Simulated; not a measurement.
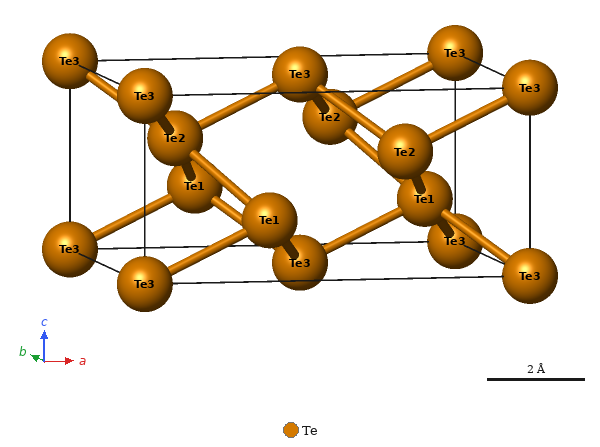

**Figure 1.** The structure (ball-and-stick view of the cell 2 times as large as that of the calculation, set on its symmetry axes, seen slightly off an axis; atoms are numbered from 1 in the order of the input).

# Two runs on Te

System: Te (C2/m, 3 atoms in the cell).
Method of the first run: DFT with PBE, PAW plane waves, no spin polarisation.

The structure derives from an entry of the Crystallography Open Database. Text and figures count atoms from 1; the logs count them from 0 in places.

Input file, the first run:
```yaml
crystal:
  lattice:
    - [0.0, 4.725432, 0.0]
    - [4.21895, -2.362716, 0.0]
    - [-0.129983, 0.0, -3.943191]
  atoms:
    - { symbol: Te, position: [0.324, 0.648, 0.325] }
    - { symbol: Te, position: [0.676, 0.352, 0.675] }
    - { symbol: Te, position: [0.0, 0.0, 0.0] }
  symmetry: { tolerance: 0.0003 }
kpoints:
  mp_grid: { grid: [5, 5, 5], shift: [0, 0, 0] }
magnetization:
  spin_polarized: false
scf:
  occupations: { method: fermi_dirac }
hamiltonian:
  pseudopotentials: { kind: paw }
  xc: pbe
basis:
  ecutwfc: 420
output:
  forces: true
  stress: true
  eigenvalues: true
  write_density: true
  write_potential: true
  elf: true
  volumetric_format: npy
```

Command:
```bash
dft run input.yaml --threads 1 --pin off --max-ram 2560MiB --backend cpu --events-out ev --progress --plain --runs-dir out
```

Hardware: 1 thread of Arm Neoverse V2, 240 GiB of memory available, shared host.

Output, shortened to warnings, some set-up lines, iterations and results (the first run):
```
Basis set: ecut = 420 eV, 1547 PW (Γ), exchange–correlation on 64×72×54 points (8 copies of the dense FFT grid, shifted against one another)
Symmetry: 4 space group operations
k-points: 39 of 125
Initial density: superposition of atomic densities (neutral atoms: chi_scale 0, normalization atom), corrected by the library's trained network
[...]
SCF iter   1: F=—  HF=-20939.148653 eV  |F-HF|=—  |Δ(HF+E_count)|=         —  Δρ=1.51e-3  dr2=1.42e-3  ethr=1.77e-3  ⟨swp⟩=7.1  Hψ=5068  notcnv=0
SCF iter   2: F=—  HF=-20939.147081 eV  |F-HF|=—  |Δ(HF+E_count)|=   1.57e-3  Δρ=9.05e-4  dr2=5.24e-4  ethr=2.96e-6  ⟨swp⟩=2.0  Hψ=2374  notcnv=0
SCF iter   3: F=—  HF=-20939.147156 eV  |F-HF|=—  |Δ(HF+E_count)|=   7.48e-5  Δρ=4.80e-4  dr2=1.76e-4  ethr=1.09e-6  ⟨swp⟩=2.0  Hψ=1791  notcnv=0
SCF iter   4: F=—  HF=-20939.147189 eV  |F-HF|=—  |Δ(HF+E_count)|=   3.27e-5  Δρ=1.02e-4  dr2=7.23e-6  ethr=3.66e-7  ⟨swp⟩=2.0  Hψ=1486  notcnv=0
SCF iter   5: F=—  HF=-20939.147168 eV  |F-HF|=—  |Δ(HF+E_count)|=   2.07e-5  Δρ=1.95e-5  dr2=3.84e-7  ethr=1.51e-8  ⟨swp⟩=2.0  Hψ=2076  notcnv=0
SCF iter   6: F=-20939.147168 eV  HF=-20939.147168 eV  |F-HF|=6.99e-8  |Δ(HF+E_count)|=   6.06e-8  Δρ=9.74e-6  dr2=5.70e-8  ethr=2.08e-10  ⟨swp⟩=11.1  Hψ=8667  notcnv=0
SCF 1 converged in 6 iterations: F = -20939.147168 eV  dr2 = 5.70e-8
SCF converged after 6 iterations
Free energy (F): -20939.147168 eV
Harris-Foulkes:  -20939.147168 eV  (|F-HF|=6.99e-8)
Internal energy: -20939.104084 eV  (E = F + TS)
E sigma→0 (E₀):  -20939.125626 eV
Entropy (-TS):   -0.043084 eV (-14.361 meV/atom)
Fermi energy:    12.778841 eV
--- Per-component energies (eV) ---
  E_band       = -617.025961
  E_kinetic    = 546.764345
  E_local      = -2945.353632  (includes V_loc(G=0)·N_el)
  E_nonlocal   = -931.153402
  E_hartree    = 2083.462844
  E_xc         = -375.830101
  E_vxc        = -316.381174  (∫ρ·V_xc dr)
  E_paw        = -13985.921802  (= ΣΔE_a)
  E_vpaw       = -1137.841815  (= ΣTr[D̂ρ^β])
  E_aug_tail   = -0.000569  (compensation charges beyond the density's cutoff)
  E_ewald      = -5331.071766
  E_smearing   = -0.043084  (= −TS)
  E_closure    = -0.000000  (closes the sum)
  Σ components = -20939.147168   (vs F -20939.147168, Δ=0.00e0)
--- Forces (eV/Å), atoms counted from 1 ---
  atom   1  Te     0.47997549     0.00000000    -0.25029637
  atom   2  Te    -0.47997549     0.00000000     0.25029637
  atom   3  Te     0.00000000     0.00000000     0.00000000
  max |Σ_I F_I| component: 0.00e0 eV/Å
--- Stress (GPa, compression-positive) ---
        9.352416       0.000000      -1.260221
        0.000000      10.500216       0.000000
       -1.260222       0.000000      11.232633
  P = ⅓ Tr σ = 10.3618 GPa (103.618 kbar)
```

For the second run the input was changed thus:
```diff
-  occupations: { method: fermi_dirac }
+  occupations: { method: fermi_dirac, width: 0.2 }
+  n_extra_bands: 32
-  ecutwfc: 420
+  ecutwfc: "250 eV"
```

Predict how the results change.

The energy of the second run (smearing taken to zero) is 844.9 meV per atom higher, the joint effect of these numerical settings. The pressure goes from 10.36 to 10.97 GPa. The number of SCF iterations is the same. The plane waves at Γ go from 1547 to 683.

Output, shortened to warnings, some set-up lines, iterations and results (the second run):
```
Warning: basis.ecutwfc = 250 eV is below the records' recommended 420 eV, and the density's cutoff is lower with it unless basis.ecutrho_ratio is high enough to keep the records' density cutoff: compare with a run at a higher cutoff
Basis set: ecut = 250 eV, 683 PW (Γ), exchange–correlation on 50×50×48 points (8 copies of the dense FFT grid, shifted against one another)
Symmetry: 4 space group operations
k-points: 39 of 125
Initial density: superposition of atomic densities (neutral atoms: chi_scale 0, normalization atom), corrected by the library's trained network
[...]
SCF iter   1: F=—  HF=-20936.762909 eV  |F-HF|=—  |Δ(HF+E_count)|=         —  Δρ=1.26e-2  dr2=4.98e-2  ethr=1.77e-3  ⟨swp⟩=5.6  Hψ=9430  notcnv=0  defer=532
SCF iter   2: F=—  HF=-20936.698278 eV  |F-HF|=—  |Δ(HF+E_count)|=   6.46e-2  Δρ=5.49e-3  dr2=7.76e-3  ethr=1.04e-4  ⟨swp⟩=2.0  Hψ=3461  notcnv=0  defer=568
SCF iter   3: F=—  HF=-20936.692710 eV  |F-HF|=—  |Δ(HF+E_count)|=   5.57e-3  Δρ=1.11e-3  dr2=4.89e-4  ethr=1.62e-5  ⟨swp⟩=2.0  Hψ=2307  notcnv=0  defer=568
SCF iter   4: F=—  HF=-20936.692747 eV  |F-HF|=—  |Δ(HF+E_count)|=   3.70e-5  Δρ=1.08e-4  dr2=8.29e-6  ethr=1.02e-6  ⟨swp⟩=2.0  Hψ=1693  notcnv=0  defer=568
SCF iter   5: F=—  HF=-20936.692767 eV  |F-HF|=—  |Δ(HF+E_count)|=   1.94e-5  Δρ=2.96e-5  dr2=1.02e-6  ethr=1.73e-8  ⟨swp⟩=2.7  Hψ=2233  notcnv=0  defer=568
SCF iter   6: F=-20936.692767 eV  HF=-20936.692767 eV  |F-HF|=2.08e-8  |Δ(HF+E_count)|=   1.84e-7  Δρ=6.55e-6  dr2=6.68e-8  ethr=2.08e-10  ⟨swp⟩=12.6  Hψ=15441  notcnv=0
SCF 1 converged in 6 iterations: F = -20936.692767 eV  dr2 = 6.68e-8
SCF converged after 6 iterations
Free energy (F): -20936.692767 eV
Harris-Foulkes:  -20936.692767 eV  (|F-HF|=2.08e-8)
Internal energy: -20936.489241 eV  (E = F + TS)
E sigma→0 (E₀):  -20936.591004 eV
Entropy (-TS):   -0.203525 eV (-67.842 meV/atom)
Fermi energy:    12.808865 eV
--- Per-component energies (eV) ---
  E_band       = -629.043050
  E_kinetic    = 563.904681
  E_local      = -2945.591115  (includes V_loc(G=0)·N_el)
  E_nonlocal   = -936.788526
  E_hartree    = 2077.311197
  E_xc         = -378.757042
  E_vxc        = -319.896806  (∫ρ·V_xc dr)
  E_paw        = -13985.485154  (= ΣΔE_a)
  E_vpaw       = -1145.286679  (= ΣTr[D̂ρ^β])
  E_aug_tail   = -0.011517  (compensation charges beyond the density's cutoff)
  E_ewald      = -5331.071766
  E_smearing   = -0.203525  (= −TS)
  E_closure    = -0.000000  (closes the sum)
  Σ components = -20936.692767   (vs F -20936.692767, Δ=0.00e0)
--- Forces (eV/Å), atoms counted from 1 ---
  atom   1  Te     0.48845575     0.00000000    -0.24220506
  atom   2  Te    -0.48845575     0.00000000     0.24220506
  atom   3  Te     0.00000000     0.00000000     0.00000000
  max |Σ_I F_I| component: 0.00e0 eV/Å
--- Stress (GPa, compression-positive) ---
       10.426590       0.000000      -0.979698
        0.000000      10.926028       0.000000
       -0.979698       0.000000      11.554306
  P = ⅓ Tr σ = 10.9690 GPa (109.690 kbar)
```

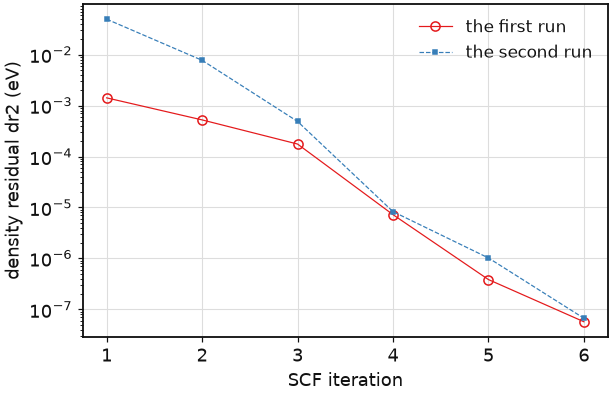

**Figure 2.** Convergence of the two runs: density residual dr2 against the SCF iteration. The first run takes 6 iterations in all, and the second run takes 6.

The two runs side by side:

| quantity | the first run | the second run |
| --- | --- | --- |
| outcome | converged | converged |
| free energy per atom (eV) | −6979.7157 | −6978.8976 |
| energy per atom, smearing taken to zero (eV) | −6979.7085 | −6978.8637 |
| pressure (GPa) | 10.36 | 10.97 |
| largest force (eV/Å) | 0.541 | 0.545 |
| SCF iterations | 6 | 6 |
| irreducible k-points | 39 | 39 |
| plane waves at Γ | 1547 | 683 |
| wall time (shared host) | 6.5 s | 4.8 s |

For the first run: The cell is under a pressure of 10.4 GPa at this level, so it is not at its volume of zero pressure. For the second run: These settings are looser than, or depart from, a standard set-up, so the numbers are not reference values for this system. Warnings: the cutoff is below the recommended one.
